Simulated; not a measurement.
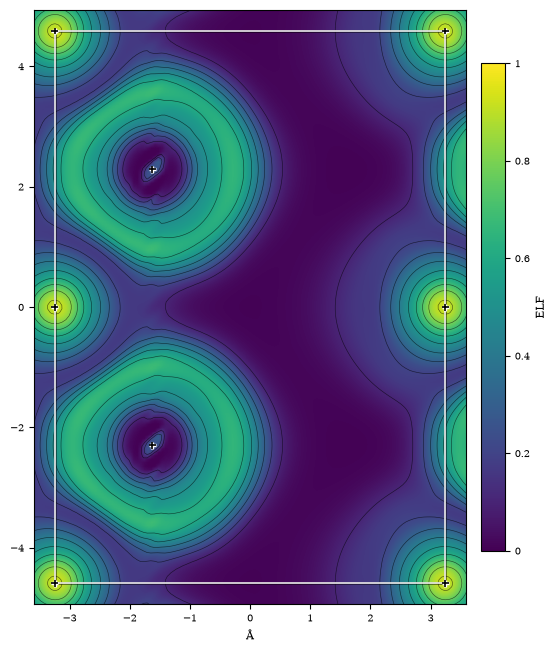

The electron localisation function on a plane through atoms (crosses mark nuclei in the plane).

The calculation used an electronic-structure code, DFT PBEsol, scalar-relativistic, plane waves, PAW.

Candidates:
A. HfTe2, a = 3.88 Å, b = 3.88 Å, c = 6.61 Å, α = 90.00°, β = 90.00°, γ = 120.00°. Space group P-3m1; a cell that goes back to a database of computed crystals (as listed there, or changed since), not necessarily the ambient phase.
B. CdTe, a = 6.49 Å, b = 6.49 Å, c = 6.49 Å, α = 90.00°, β = 90.00°, γ = 90.00°. Space group F-43m.
C. Ga2O3 (slab), a = 3.05 Å, b = 6.33 Å, c = 30.70 Å, α = 90.00°, β = 90.00°, γ = 103.94°. 

Which candidate gave the map?

Candidate B: CdTe on the (110) plane of the conventional cell, which holds Cd and Te. Cd–Te (2.81 Å): the ELF is about 0.50 at the midpoint.

Cost: 3 timed runs behind this (inputs of 2 to 30 atoms) took 31 s to 5.8 min of wall time each, on 1 to 4 threads of various AMD EPYC, Arm Neoverse and Intel Xeon processors. The hosts were shared, so the times are rough. The program was a development build.
